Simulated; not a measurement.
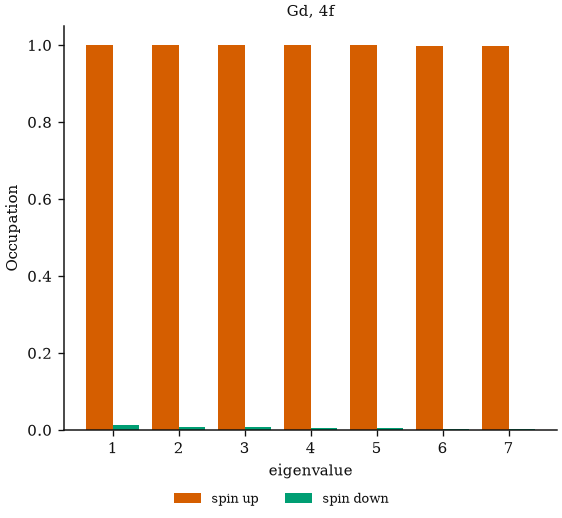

Eigenvalues of the local occupation matrix of the f shell (Löwdin-orthogonalised atomic projectors).

System: GdLu₄Bi₇Br₄O₁₆ (defect cell), 32 atoms in the cell.

Level of theory: DFT PBE+U, scalar-relativistic, plane waves, PAW, Ueff = 6 eV on Gd f, spin-polarised, 2×2×2 k mesh, 420 eV cutoff, Gaussian smearing of 0.02 eV.

Question: How many states of the shell are filled, counting eigenvalues over 0.6?

Answer: Counting eigenvalues over 0.6 as filled, Gd has 7 filled f states (f⁷), 7 up and 0 down; the eigenvalues sum to 7.0.

The run may have settled in a state above the lowest, so this need not be the ground state. Spin-orbit coupling is left out, which matters for Bi and others. Open shells can settle in several states, and this one need not be the lowest.

The PBE+U relaxation behind this (32 atoms in its input) took 55 s on 8 threads of Arm Neoverse V1, with a peak memory of 1.7 GiB. The host was shared with other jobs. The program was a development build.
